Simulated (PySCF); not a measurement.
# Single-point calculation of HfS

HfS (P-6m2, 2 atoms in the cell), computed with Kohn-Sham DFT of a periodic cell in Gaussian orbitals, BLYP, DZVP-MOLOPT-SR/GTH-PBE, no spin polarisation (PySCF 2.14.0).

The structure derives from a Materials Project entry. Its volume is 1.06 times that of the source entry. It belongs to a series of runs on one base structure; here: volume scaled by 1.06.

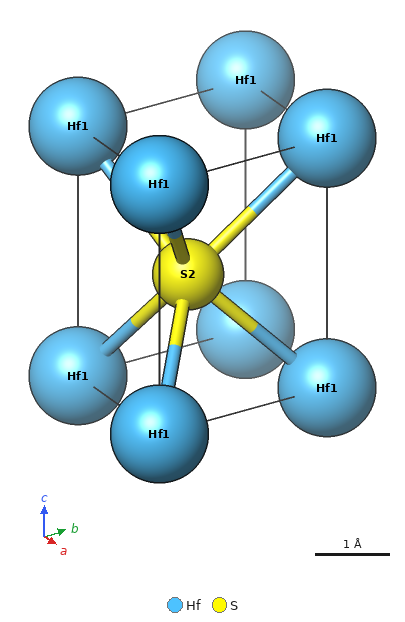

**Figure 1.** The structure (ball-and-stick view of the cell of the calculation, seen slightly off an axis; atoms are numbered from 1 in the order of the input).

Input file
```python
import json
import numpy as np
from pyscf.pbc import gto, scf, dft, df

cell = gto.Cell()
cell.basis = {'Hf': 'DZVP-MOLOPT-SR-GTH-q12', 'S': 'DZVP-MOLOPT-SR-GTH-q6'}
cell.pseudo = {'Hf': 'GTH-PBE-q12', 'S': 'GTH-PBE-q6'}
cell.fromfile('HfS.xyz')
cell.ke_cutoff = 80  # hartree
cell.exp_to_discard = 0.02
cell.precision = 1e-08
cell.space_group_symmetry = True
cell.symmorphic = False
cell.max_memory = 5040  # MB
cell.verbose = 4
cell.build()

res = {}
kpts = cell.make_kpts([4, 4, 3], space_group_symmetry=True, time_reversal_symmetry=True)
cell.space_group_symmetry = False  # the mesh holds the operations; no search on the supercells of the integral code
mf = dft.KRKS(cell, kpts, xc='blyp')
mf = mf.multigrid_numint()
mf = mf.smearing(sigma=0.00183747, method='fermi')  # hartree
mf.conv_tol = 1e-07
mf.max_cycle = 60

mf.kernel()
res.update(converged=bool(mf.converged), e_tot=mf.e_tot, nelec=cell.nelectron, nao=cell.nao, mesh=list(map(int, cell.mesh)), a=cell.lattice_vectors().tolist(), coords=cell.atom_coords().tolist(),
           mo_energy=[np.real(x).tolist() for x in mf.mo_energy], mo_occ=[np.real(x).tolist() for x in mf.mo_occ])
res.update(e_free=mf.e_free, e_zero=mf.e_zero)
res.update(kpts=kpts.kpts_scaled_ibz.tolist(), weights=kpts.weights_ibz.tolist())
res['parts'] = {k: float(np.real(v)) for k, v in mf.scf_summary.items() if np.isscalar(v)}
json.dump(res, open('results.json', 'w'))
if not mf.converged:
    raise SystemExit('SCF not converged')

print('levels (eV)')
for i, kp in enumerate(res['kpts'][:40]):
    print('k %7.4f %7.4f %7.4f  ' % tuple(kp), ' '.join('%.3f' % (x * 27.211386) for x in res['mo_energy'][i][:14]))

mf = mf.to_khf()  # unfold to the whole mesh
kpts = mf.kpts
# Mulliken populations
dm, s = np.asarray(mf.make_rdm1()), np.asarray(mf.get_ovlp())
sites = cell.aoslice_by_atom()[:, 2:]
tot = np.einsum('kij,kji->i', dm, s).real / len(kpts)
res['mulliken'] = [cell.atom_charge(i) - tot[a0:a1].sum() for i, (a0, a1) in enumerate(sites)]
print('Mulliken charges', np.round(res['mulliken'], 5))
res['done'] = True
json.dump(res, open('results.json', 'w'))
```

File HfS.xyz
```
2
Lattice="3.4515892445 0.0000000000 0.0000000000 -1.7257946223 2.9891639692 0.0000000000 0.0000000000 0.0000000000 3.4964929559" Properties=species:S:1:pos:R:3 pbc="T T T"
Hf     0.0000000000      0.0000000000      0.0000000000
S      1.7257946224      0.9963879896      1.7482464780
```

Launched with:
```bash
OMP_NUM_THREADS=4 python -u run.py > log
```

What the program printed
```
Discarded 0 diffused primitive functions, 0 contracted functions
time reversal: True
k-points in IBZ                         weights
  0:  0.000000,  0.000000,  0.000000    1/48
  1:  0.000000,  0.000000,  0.666667    2/48
  2:  0.500000,  0.500000,  0.000000    3/48
  3:  0.500000,  0.500000,  0.666667    6/48
  4:  0.750000,  0.250000,  0.000000    6/48
  5:  0.750000,  0.250000,  0.666667    12/48
  6:  0.750000,  0.750000,  0.000000    6/48
  7:  0.750000,  0.750000,  0.666667    12/48

******** <class 'pyscf.pbc.scf.smearing.SmearingKsymAdaptedKRKS'> ********
method = SmearingKsymAdaptedKRKS
initial guess = minao
damping factor = 0
level_shift factor = 0
DIIS = <class 'pyscf.scf.diis.CDIIS'>
diis_start_cycle = 1
diis_space = 8
diis_damp = 0
SCF conv_tol = 1e-07
SCF conv_tol_grad = None
SCF max_cycles = 60
direct_scf = True
direct_scf_tol = 1e-13

******** PBC SCF flags ********
N kpts (BZ) = 48
N kpts (IBZ) = 8
Exchange divergence treatment (exxdiv) = ewald
    madelung (= occupied orbital energy shift) = 0.12439459827922703
    Total energy shift due to Ewald probe charge = -1/2 * Nelec*madelung = -1.11955138451
DF object = <pyscf.pbc.df.fft.FFTDF object>
XC functionals = blyp
small_rho_cutoff = 0
Uniform grid, mesh = [29 29 29]
Set gradient conv threshold to 0.000316228
nelec by numeric integration = 18.00003314939098
init E= -59.2642917431094
    sigma = 0.00183747  Optimized mu = 0.546895396878  entropy = 0.115787133568
nelec by numeric integration = 17.999999999991662
    Total E(T) = -59.3488435214155  Free energy = -59.3490562767999  E0 = -59.3489498991077
cycle= 1 E= -59.3488435214155  delta_E= -0.0846  |g|= 1.23  |ddm|=   10
    sigma = 0.00183747  Optimized mu = 0.583921807342  entropy = 0.143838676473
nelec by numeric integration = 17.99999999999968
    Total E(T) = -59.2537982749628  Free energy = -59.2540625742157  E0 = -59.2539304245892
cycle= 2 E= -59.2537982749628  delta_E= 0.095  |g|= 1.82  |ddm|= 7.64
    sigma = 0.00183747  Optimized mu = 0.549914955893  entropy = 0.116413846748
nelec by numeric integration = 17.99999999998908
    Total E(T) = -59.4419423929185  Free energy = -59.4421562998695  E0 = -59.442049346394
cycle= 3 E= -59.4419423929185  delta_E= -0.188  |g|= 0.0378  |ddm|= 6.31
    sigma = 0.00183747  Optimized mu = 0.552249523982  entropy = 0.116284624195
nelec by numeric integration = 17.99999999999
    Total E(T) = -59.4420036408305  Free energy = -59.4422173103389  E0 = -59.4421104755847
cycle= 4 E= -59.4420036408305  delta_E= -6.12e-05  |g|= 0.0089  |ddm|= 0.243
    sigma = 0.00183747  Optimized mu = 0.55164298245  entropy = 0.116321616283
nelec by numeric integration = 17.99999999998976
    Total E(T) = -59.4420085033953  Free energy = -59.4422222408756  E0 = -59.4421153721354
cycle= 5 E= -59.4420085033953  delta_E= -4.86e-06  |g|= 0.000714  |ddm|= 0.0533
    sigma = 0.00183747  Optimized mu = 0.55166284733  entropy = 0.116317321121
nelec by numeric integration = 17.99999999998978
    Total E(T) = -59.4420085407599  Free energy = -59.4422222703479  E0 = -59.4421154055539
cycle= 6 E= -59.4420085407599  delta_E= -3.74e-08  |g|= 5.85e-05  |ddm|= 0.00188
    sigma = 0.00183747  Optimized mu = 0.551668203546  entropy = 0.11631848604
nelec by numeric integration = 17.999999999989768
    Total E(T) = -59.4420085385265  Free energy = -59.442222270255  E0 = -59.4421154043908
Extra cycle  E= -59.4420085385265  delta_E= 2.23e-09  |g|= 7.48e-05  |ddm|= 0.000339
converged SCF energy = -59.4420085385265
levels (eV)
k  0.0000  0.0000  0.0000   -46.286 -16.925 -16.631 -16.631 -1.178 10.810 10.810 10.842 12.045 16.224 17.224 17.224 17.703 17.703
k  0.0000  0.0000  0.6667   -46.282 -17.082 -16.617 -16.617 -0.256 7.145 11.092 11.092 15.012 15.012 15.567 17.723 17.724 18.623
k  0.5000  0.5000  0.0000   -46.273 -16.925 -16.883 -16.698 0.284 6.982 9.784 10.990 12.651 16.279 18.157 18.552 18.716 18.890
k  0.5000  0.5000  0.6667   -46.269 -17.019 -16.896 -16.683 0.380 7.634 8.852 10.006 13.817 16.390 18.185 19.065 19.478 20.086
k  0.7500  0.2500  0.0000   -46.280 -16.904 -16.780 -16.665 -0.524 8.595 10.254 10.935 12.859 16.207 16.711 17.939 18.079 18.697
k  0.7500  0.2500  0.6667   -46.275 -17.051 -16.759 -16.650 0.037 7.737 9.436 10.494 13.743 16.080 16.582 17.972 19.072 20.887
k  0.7500  0.7500  0.0000   -46.274 -16.883 -16.870 -16.754 0.263 7.541 9.601 9.856 14.364 15.411 15.695 18.317 19.976 20.819
k  0.7500  0.7500  0.6667   -46.269 -17.019 -16.845 -16.736 0.378 8.264 8.411 9.525 14.044 17.188 17.872 18.518 19.522 20.004
Mulliken charges [ 0.16088 -0.16088]
```

Summary

| quantity | value |
| --- | --- |
| outcome | converged |
| space group (tolerance 0.01 Å) | P-6m2 (187) |
| electrons treated | 18 |
| free energy | −1617.5053 eV |
| total energy | −1617.4995 eV |
| Fermi energy | 15.012 eV |
| gap on the k-point mesh | none (metallic) |
| hardware | 4 threads of Arm Neoverse V1, 24 GiB of memory available, shared host |
| wall time | 24 s (CPU time 88 s) |
| peak memory | 0.84 GiB |

Notes

Points of doubt noted for this run: coarse mesh. Spin–orbit coupling is left out, which matters for Hf. The k-point mesh is coarse for a cell of this size, so the results may not be converged.
